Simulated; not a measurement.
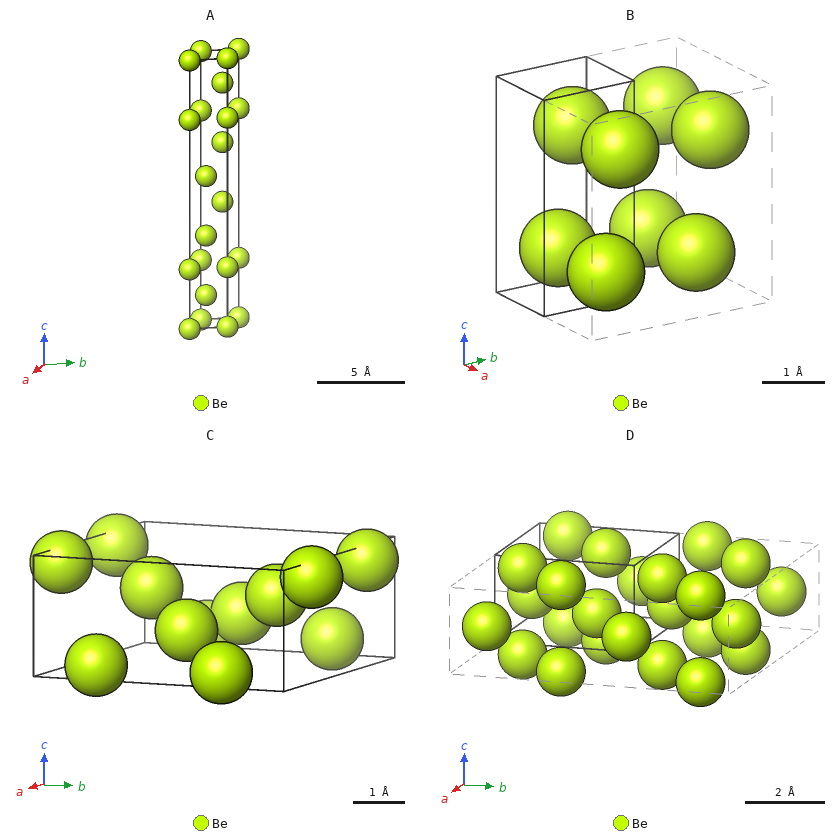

Four structures of Be, each relaxed to rest (conventional cells in solid outline, small ones repeated, each panel with its own scale). Method: DFT PBE, scalar-relativistic, plane waves, PAW, without spin polarisation.

> What are the structures shown?

A: α-samarium (9R) type, R-3m; B: hexagonal close-packed (Mg type), P6_3/mmc; C: 8 atoms a cell on a body-centred tetragonal lattice, I4_1/amd; D: 4 atoms a cell on a primitive tetragonal lattice, P4_2/mnm.

> Rank them by energy, lowest first.

B, then A (+24 meV/atom), D (+53 meV/atom) and C (+630 meV/atom), energies at zero smearing.

> Collect the results in a table.

| panel | structure | E − E(lowest) (meV/atom) | volume (Å³/atom) | gap (eV) |
| --- | --- | --- | --- | --- |
| B | P6_3/mmc | 0 | 7.9 | metal |
| A | R-3m | 24 | 7.9 | metal |
| D | P4_2/mnm | 53 | 8.0 | metal |
| C | I4_1/amd | 630 | 9.2 | metal |

Some of these may be structure types tried for this composition rather than known phases, and the most stable form need not be among them. Gaps are taken on the k-mesh, the band path or extra points of each run.

Timing: 4 timed runs behind this (PBE cell relaxation; inputs of 2 to 4 atoms) took 1.3 s to 1.9 min of wall time each, on 1 to 8 threads of Arm Neoverse V2 or Intel Xeon 6975P-C (Granite Rapids), where recorded. Some hosts were shared, and the program was a development build.
